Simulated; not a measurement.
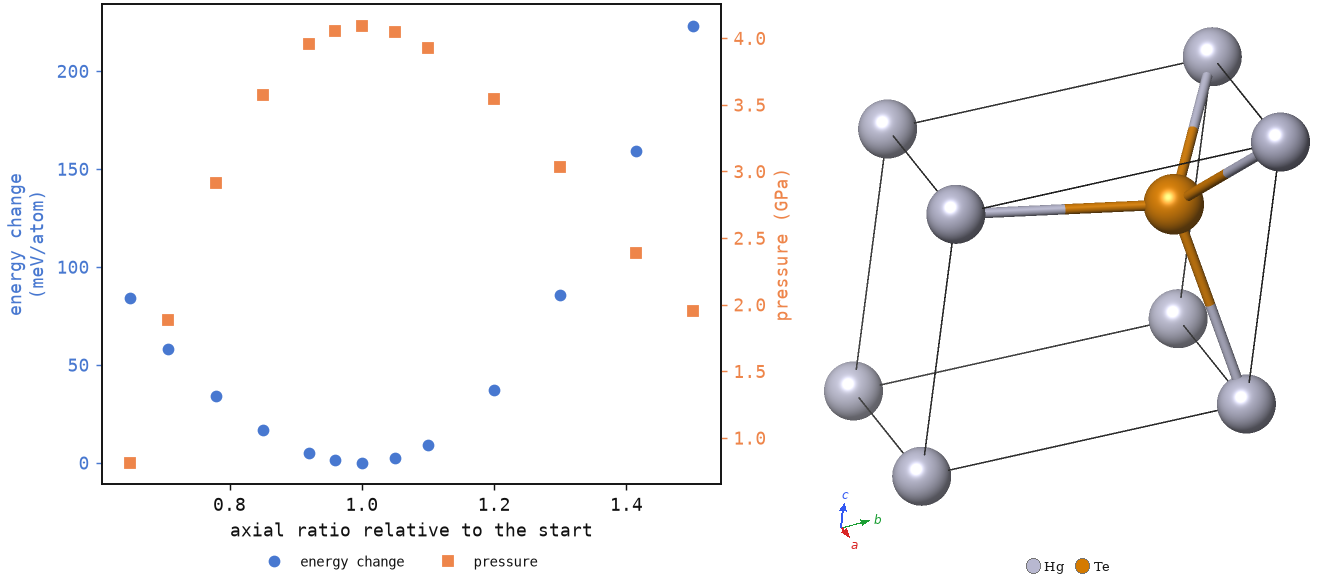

The picture above shows the energy change and pressure against relative axial ratio for HgTe, space group F-43m (No. 216). The cell is drawn beside the plot.

Cell as given: a = 4.559 Å, b = 4.559 Å, c = 4.559 Å, α = 60.00°, β = 60.00°, γ = 60.00°; 2 atoms.

How it was computed, with an electronic-structure code: deformation of a crystal at fixed volume, lengths along the axis scaled against those across it, fractional coordinates fixed, by plane-wave density functional theory with PAW datasets, free energies less that of the undisturbed cell, pressure positive in compression; scalar-relativistic. Level: PBE, no spin polarisation.

wave cutoff 350 eV; k mesh 8×8×8; occupations Gaussian; smearing width 0.15 eV; k shift (0, 0, 0) (mesh steps); start as given; path tetragonal; axis direction (0, 0, 1) (Cartesian unit vector).

Give the values behind the plot as a table.

| axial ratio relative to the start | energy change (meV/atom) | pressure (GPa) |
| --- | --- | --- |
| 0.650 | 84 | 0.813 |
| 0.707 | 58 | 1.880 |
| 0.780 | 34 | 2.912 |
| 0.850 | 16 | 3.576 |
| 0.920 | 5 | 3.953 |
| 0.960 | 1 | 4.055 |
| 1.000 | 0 | 4.088 |
| 1.050 | 2 | 4.044 |
| 1.100 | 9 | 3.926 |
| 1.200 | 37 | 3.541 |
| 1.300 | 85 | 3.029 |
| 1.414 | 159 | 2.386 |
| 1.500 | 223 | 1.950 |

Keep in mind: coarse k mesh; cutoff under the advised one; reference crystal is not relaxed.

Timing: 13 of the runs behind this (PBE single point; inputs of 2 atoms) needed 2.2 to 4.5 s of wall time each (median 4.1 s), on one thread of Arm Neoverse V2. Launch command: `dft run input.yaml --threads 1 --pin off --max-ram 2560MiB --backend cpu --events-out ev --progress --plain --runs-dir out`. The hosts were shared, and the program was a development build.
